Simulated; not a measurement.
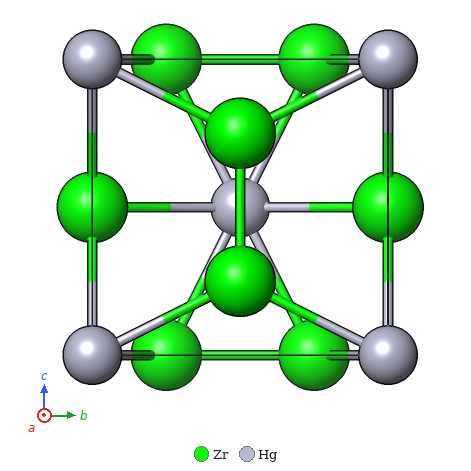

We look at a ball-and-stick model of the crystal along the a axis. The lines enclose the conventional unit cell; boundary atoms appear with their images.

Edges and angles: a = 5.56 Å, b = 5.56 Å, c = 5.56 Å, α = 90.00°, β = 90.00°, γ = 90.00°.

Bond cut-offs: Hg–Zr up to 3.48 Å, Zr–Zr up to 3.11 Å (cut-off distances).

The composition is Zr3Hg.

**Describe the coordination of Hg.**

Twelve Zr at about 3.1 Å. Some metal-metal contacts may not be counted.

**How do the bonded atoms link up through the crystal?**

The bonds build a three-dimensional framework.

Provenance: a structure as deposited in the Crystallography Open Database. Earlier steps of the study, as a rule a relaxation of our own, may have changed the cell and positions, so they can lie some per cent off the listed ones. It went into a calculation with the program.

The PBE single point behind this (8 atoms in its input) took 1.8 s of wall time on one thread of AMD EPYC 9R45 (Zen 5), with a peak memory of 0.51 GiB. The host was shared, so the time is rough. The program was a development build.
